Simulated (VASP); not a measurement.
This input was run:

INCAR:
```
SYSTEM = SrHI
ALGO = Normal
EDIFF = 1E-6
ENCUT = 520
ISIF = 2
ISMEAR = 0
KPAR = 2
LASPH = .True.
LCHARG = .False.
LMIXTAU = .True.
LREAL = .False.
LWAVE = .False.
METAGGA = R2SCAN
NELM = 80
PREC = Accurate
SIGMA = 0.02
```

KPOINTS:
```
k-points
0
Gamma
  6 6 4
  0 0 0
```

POSCAR:
```
SrHI
1.0
    4.3710000000      0.0000000000      0.0000000000
    0.0000000000      4.3710000000      0.0000000000
    0.0000000000      0.0000000000      8.4500000000
I Sr H
2 2 2
Direct
    0.5000000000      0.0000000000      0.3000000000
    0.0000000000      0.5000000000      0.7000000000
    0.5000000000      0.0000000000      0.8000000000
    0.0000000000      0.5000000000      0.2000000000
    0.5000000000      0.5000000000      0.0000000000
    0.0000000000      0.0000000000      0.0000000000
```

KPOINTS_OPT:
```
path GXMGZRAZ,XR,MA
15
line-mode
reciprocal
 0.0000000000  0.0000000000  0.0000000000  G
 0.0000000000  0.5000000000  0.0000000000  X

 0.0000000000  0.5000000000  0.0000000000  X
 0.5000000000  0.5000000000  0.0000000000  M

 0.5000000000  0.5000000000  0.0000000000  M
 0.0000000000  0.0000000000  0.0000000000  G

 0.0000000000  0.0000000000  0.0000000000  G
 0.0000000000  0.0000000000  0.5000000000  Z

 0.0000000000  0.0000000000  0.5000000000  Z
 0.0000000000  0.5000000000  0.5000000000  R

 0.0000000000  0.5000000000  0.5000000000  R
 0.5000000000  0.5000000000  0.5000000000  A

 0.5000000000  0.5000000000  0.5000000000  A
 0.0000000000  0.0000000000  0.5000000000  Z

 0.0000000000  0.5000000000  0.0000000000  X
 0.0000000000  0.5000000000  0.5000000000  R

 0.5000000000  0.5000000000  0.0000000000  M
 0.5000000000  0.5000000000  0.5000000000  A
```

System: SrHI, space group P4/nmm (No. 129), 6 atoms in the cell.

Level of theory: r2SCAN, VASP PAW PBE potentials, release 64 (I, Sr_sv, H), no spin polarisation, no spin-orbit coupling, 6×6×4 k mesh, 520 eV cutoff, Gaussian smearing of 0.02 eV; code VASP 6.6.1.

What will the density of states look like?

There is a gap; over the k points computed it is 2.63 eV (direct to within 0.02 eV). Within the window shown, the tallest peak of the filled states lies 2.4 eV under the valence-band top, at about 8.3 states per eV and cell.

The PAW data sets were made with another functional. Spin-orbit coupling is left out, which matters for I. LDA, GGA and most meta-GGA functionals understate gaps.

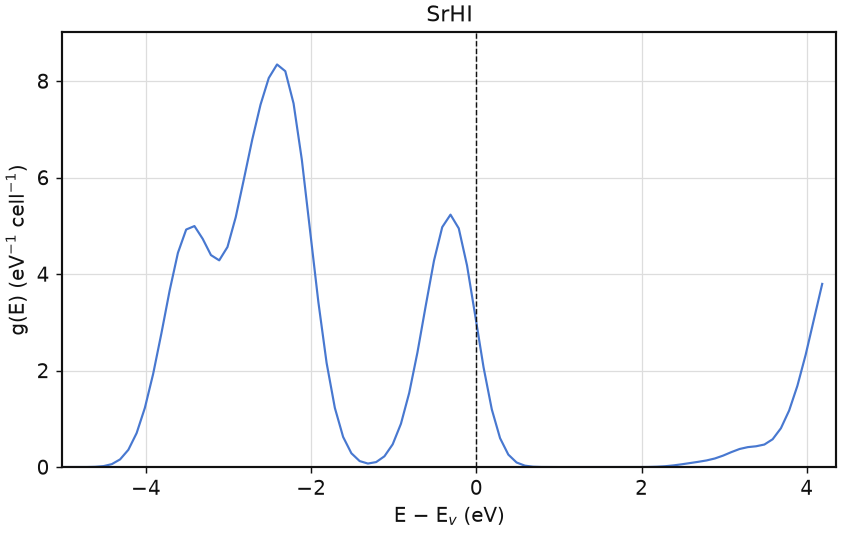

Density of states. Energies are counted from the top of the valence band. The DOS curve is built from the levels of the k mesh with Gaussians 0.55 eV wide, which also blur the band edges; ripples of that width can come from the mesh.

Cost: the r2SCAN band structure behind this (6 atoms in its input) took 4 min of wall time on 2 MPI ranks of Intel Xeon 6975P-C (Granite Rapids). Launch command: `mpirun -np 2 vasp_std > vasp.out`. The host was shared with other jobs, which can slow a run.
